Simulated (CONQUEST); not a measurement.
## Converge calculation, with input and output: CsCaF3

- system: CsCaF3 (5 atoms in the cell)
- method: Kohn-Sham DFT of a periodic cell, PBE, PseudoDojo NC PBE, no spin polarisation (CONQUEST 1.3)

The structure derives from a Materials Project entry. It belongs to a series of runs on one base structure; here: grid_cutoff = 40.

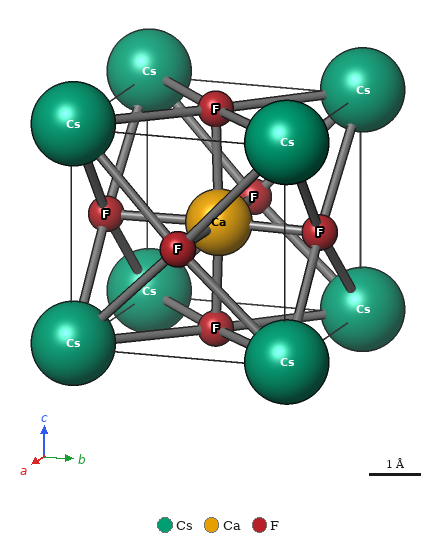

Fig. 1: The structure as given in the input (ball-and-stick view of the cell of the calculation, seen slightly off an axis).

### The input
```
IO.Title CsCaF3
IO.Coordinates coords.dat
IO.FractionalAtomicCoords T
IO.Iprint 2
IO.Iprint_init 1
General.NumberOfSpecies 3
General.PseudopotentialType hamann
AtomMove.TypeOfRun static
AtomMove.FullStress T
Grid.GridCutoff 40
DM.SolutionMethod diagon
Diag.MPMesh T
Diag.GammaCentred T
Diag.MPMeshX 4
Diag.MPMeshY 4
Diag.MPMeshZ 4
Diag.kT 0.00183747
minE.SCTolerance 1e-6
SC.MaxIters 100
IO.AtomChargeOutput T
%block ChemicalSpeciesLabel
1 132.910 Cs
2 40.080 Ca
3 19.000 F
%endblock
```

Run on 1 thread of AMD EPYC (Zen 3), 24 GiB of memory available, shared host.

Launch command:
```bash
OMP_NUM_THREADS=1 Conquest
```

### What the program printed
```
Simulation cell dimensions:     8.5426 a0 x     8.5426 a0 x     8.5426 a0

      Atomic coordinates (a0)
         Atom         X         Y         Z  Species
            1    8.3913    0.0326    0.1479        1
            2    4.4063    4.4421    4.2783        2
            3    0.0050    4.2720    4.2036        3
            4    4.2452    8.4194    4.1811        3
            5    4.1768    4.2312    0.0760        3

WARNING: matrix size is a prime number      67

WARNING: prime: set block_size_c = block_size_r = 1

         Monkhorst-Pack mesh:   4 x   4 x   4 gamma-centred
        This calculation includes non-local pseudopotentials,
         with a maximum core radius of     12.36898661

    Job title: CsCaF3
    Job to be run: static calculation

    Ground state search:
      Support functions represented with PAO basis
      1:1 PAO to SF mapping
      Non-spin-polarised electrons
      Solving for the K matrix using diagonalisation
      Using Fermi-Dirac smearing

    Integration grid size:     32 x   32 x   32

    Integration grid spacing:  0.267 a0 x 0.267 a0 x 0.267 a0

    Number of species:  3
    --------------------------------------------------------
    |   #  mass (au)  Charge (e)  SF Rad (a0)  NSF  Label  |
    --------------------------------------------------------
    |   1    132.910       9.000       12.814   14  Cs     |
    |   2     40.080      10.000       10.144   14  Ca     |
    |   3     19.000       7.000        4.805   13  F      |
    --------------------------------------------------------
          SCF tolerance:                 0.00000100
          SCF iterations:               100

    The functional used will be GGA PBE96

           radial cut-off to be used is taken to be max PAO cut-off radius for this species:   12.368987

           greatest ang. mom. for making density from PAOs:  2

           radial cut-off to be used is taken to be max PAO cut-off radius for this species:    9.721046

           greatest ang. mom. for making density from PAOs:  2

           radial cut-off to be used is taken to be max PAO cut-off radius for this species:    4.420713

           greatest ang. mom. for making density from PAOs:  2
    Minimum blocs/proc is      512. Maximum blocs/proc is      512
    set_atom_dens: In set_atomic_density, electrons :      40.000000000000
 matrix_size & matrix_size_padH =           67          67

    Screened ion int: energy:    -104.800724914500 Ha

    new_SC_potl: Starting.  Tolerance:  0.10000E-05

    PulayMixSC: Starting Pulay mixing, A_up =  0.500 A_dn =  0.500
    PulayMixSC: Spin non-polarised calculation.
          Harris-Foulkes Energy            :      -136.472641262984894 Ha
          (TS=0 as O(N) or entropic contribution is negligible)
          DFT Total Energy                 :      -136.292267716772756 Ha
          Total number of electrons        :        40.000000000000043
    PulayMixSC: Pulay iteration     1 residual:              0.49229E-02
          Harris-Foulkes Energy            :      -136.409911540527361 Ha
          (TS=0 as O(N) or entropic contribution is negligible)
          DFT Total Energy                 :      -136.381992402788285 Ha
          Total number of electrons        :        40.000013916496144
    PulayMixSC: Pulay iteration     2 residual:              0.32643E-02
          Harris-Foulkes Energy            :      -136.400624828945155 Ha
          (TS=0 as O(N) or entropic contribution is negligible)
          DFT Total Energy                 :      -136.400339885379196 Ha
          Total number of electrons        :        40.000013876955641
    PulayMixSC: Pulay iteration     3 residual:              0.98216E-03
          Harris-Foulkes Energy            :      -136.400696600843958 Ha
          (TS=0 as O(N) or entropic contribution is negligible)
          DFT Total Energy                 :      -136.400493628994070 Ha
          Total number of electrons        :        40.000020600470606
    PulayMixSC: Pulay iteration     4 residual:              0.19464E-03
          Harris-Foulkes Energy            :      -136.400615076146892 Ha
          (TS=0 as O(N) or entropic contribution is negligible)
          DFT Total Energy                 :      -136.400604914130895 Ha
          Total number of electrons        :        40.000021581754943
    PulayMixSC: Pulay iteration     5 residual:              0.43811E-04
          Harris-Foulkes Energy            :      -136.400611923090025 Ha
          (TS=0 as O(N) or entropic contribution is negligible)
          DFT Total Energy                 :      -136.400611815295861 Ha
          Total number of electrons        :        40.000022191210149
    PulayMixSC: Pulay iteration     6 residual:              0.39264E-05
          Harris-Foulkes Energy            :      -136.400611872748641 Ha
          (TS=0 as O(N) or entropic contribution is negligible)
          DFT Total Energy                 :      -136.400611868291833 Ha
          Total number of electrons        :        40.000022321311121
    PulayMixSC: Pulay iteration     7 residual:              0.95078E-06
    PulayMixSC: Reached SCF tolerance of  0.95078E-06 after      7 iterations
      | Number of electrons      =        40.000022
      |* band energy as 2Tr[K.H] =       -28.996682642740886 Ha
      |  screened ion-ion energy =      -104.800724914500364 Ha
      |  Ha correction           =        -2.021566873357610 Ha
      |  XC correction           =        -0.581614177644746 Ha
      |* Harris-Foulkes energy   =      -136.400611872748641 Ha
      |* DFT total energy        =      -136.400611868291833 Ha
      |  estimated accuracy      =        -0.000000004456808 Ha

    force: Forces on atoms (Ha/a0)
    force:  Atom   X              Y              Z
    force:     1   0.0042816257   0.0011662555  -0.0031339540
    force:     2  -0.0116612501  -0.0227374485   0.0053756410
    force:     3   0.0061077494  -0.0000562784   0.0008659738
    force:     4  -0.0006242550   0.0218917433  -0.0004144601
    force:     5  -0.0006512765  -0.0007609587  -0.0033390795

    force: Maximum force :        0.02273745(Ha/a0) on atom         2 in y direction
    force: Force Residual:        0.01575696 Ha/a0
    force: Total stress:         -2.51796274     0.17262470     0.13037371 GPa
                             0.17262470    -3.73517943     0.03498475
                             0.13037371     0.03498475    -2.01455034
    force: Average pressure:      2.75589751 GPa

    force: Finished force
    get_E_and_F: Change in energy during last step of electronic optimisation:  0.50341E-07

    BIBLIOGRAPHY: Please consider citing the following references in the conquest.bib file

    CONQUEST:         Bowler2002pt, Miyazaki2004, Nakata2020
    Basis:            Bowler2019
    DM:               Bowler:2006xr
    Pseudopotentials: Hamann2013, Bowler2019
    XC functional:    Perdew1996

    Warnings written to file Conquest_warnings; please check
```

### File coords.dat
```
    8.5425655846     0.0000000000     0.0000000000
    0.0000000000     8.5425655846     0.0000000000
    0.0000000000     0.0000000000     8.5425655846
5
  0.9822880000   0.0038170000   0.0173110000 1 T T T
  0.5158090000   0.5199960000   0.5008260000 2 T T T
  0.0005910000   0.5000890000   0.4920780000 3 T T T
  0.4969470000   0.9855790000   0.4894420000 3 T T T
  0.4889350000   0.4953110000   0.0088920000 3 T T T
```

### Summary

| quantity | value |
| --- | --- |
| outcome | converged |
| space group (tolerance 0.01 Å) | P1 (1) |
| electrons treated | 40 |
| free energy | −3711.6497 eV |
| Fermi energy of the self-consistent step | −7.415 eV |
| gap on the k-point mesh | 7.06 eV |
| pressure | 2.76 GPa |
| largest force (length of the vector) | 1.343 eV/Å |
| wall time | 84 s |
| peak memory | 0.58 GiB |

### Notes

Settings noted for this run: grid_cutoff = 40. The settings depart from the standard set-up of this series, which can bear on the numbers. Further notes kept with the run: readDiagInfo: matrix size is a prime number 67; readDiagInfo: prime: set block_size_c = block_size_r = 1.
